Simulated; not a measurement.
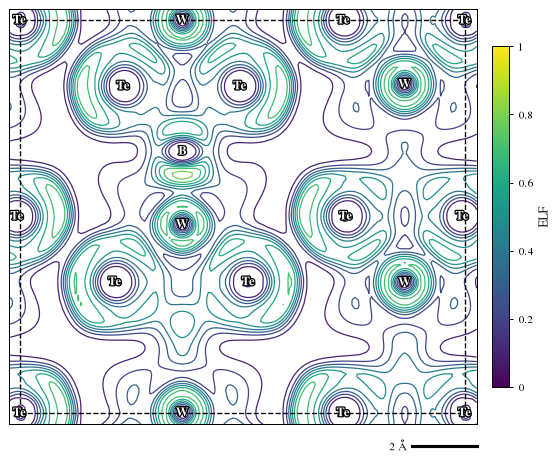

Figure. BTe₁₆W₈ (cell charge +2, with a compensating background) (cell with a defect). ELF on the (110) plane of the calculation cell.

The program warned that a starting moment wasn't kept; spin-polarised.

Computed with DFT PBE+D3(BJ), scalar-relativistic, plane waves, PAW.

In a PAW calculation such maps are meaningful between the atoms, not at the nuclei.

Question: What do the fields say about this system?

Answer:
- The plane passes through Te, W and B nuclei.
- B–W (2.26 Å): the ELF peaks at about 0.85 in the valence shell of B, 0.7 Å from its nucleus, and is about 0.45 at the midpoint.
- Te–W (2.73 Å): the ELF is about 0.55 at the midpoint.
- The features right at W lie inside the PAW spheres, where the map follows smoothed inner orbitals and isn't to be read closely.

The PBE+D3(BJ) relaxation behind this (25 atoms in its input) took 6 min (wall time) on 4 threads of AMD EPYC 9R45 (Zen 5), with a peak memory of 3.6 GiB. The host was shared, and the program was a development build.
